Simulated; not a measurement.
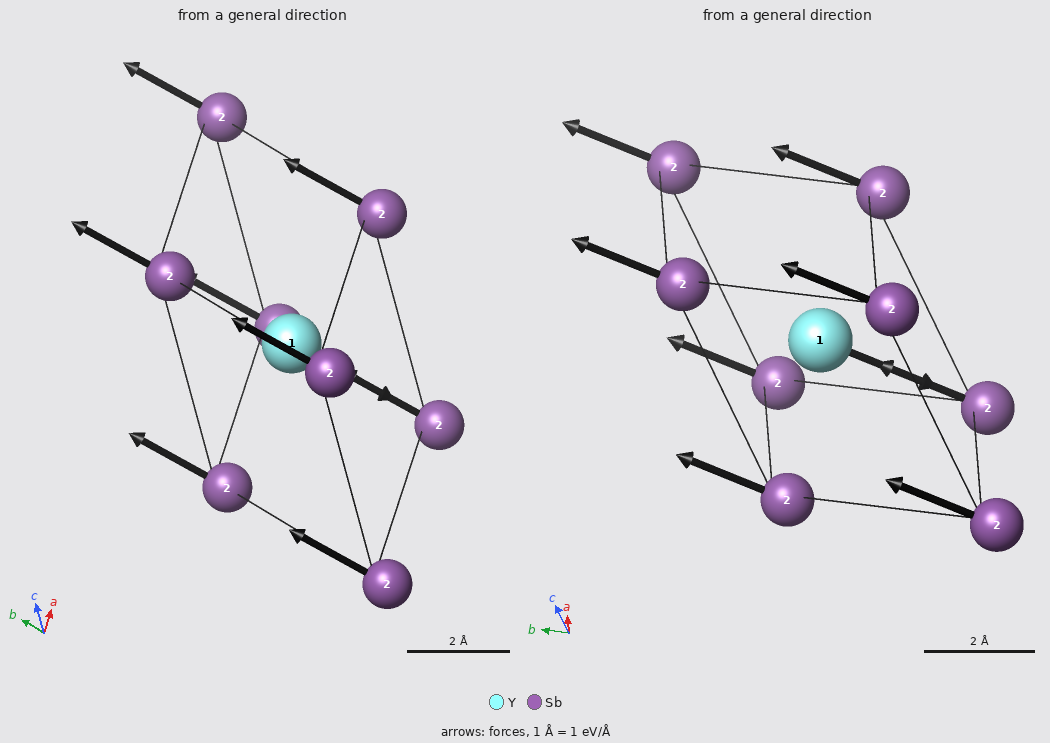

Drawn in the spheres-only manner and seen from two general directions. The simulation cell is drawn as a box. The arrows are the computed forces on the atoms.

System: YSb. Method used: DFT r2SCAN, scalar-relativistic, plane waves, PAW. It ran with a kinetic-energy cutoff of 500 eV, Brillouin-zone sampling on a 14×14×14 mesh, Gaussian smearing of 0.15 eV, no spin polarisation.

**Judging by the arrows, is the geometry relaxed?**

No. The atoms still feel forces of up to about 1.8 eV/Å, far above a usual threshold of 0.01 to 0.03 eV/Å.

**Name the atom under the greatest force.**

Y1 and Sb2, about 1.8 eV/Å.

Origin of the cell: a structure as deposited in the Crystallography Open Database. The cell was then strained or its atoms displaced on purpose. It was run through an electronic-structure code as a DFT input.

The r2SCAN single point behind this (2 atoms in its input) took 73 s of wall time on one thread of Arm Neoverse V1, with a peak memory of 0.68 GiB. The host was shared, and the program was a development build.
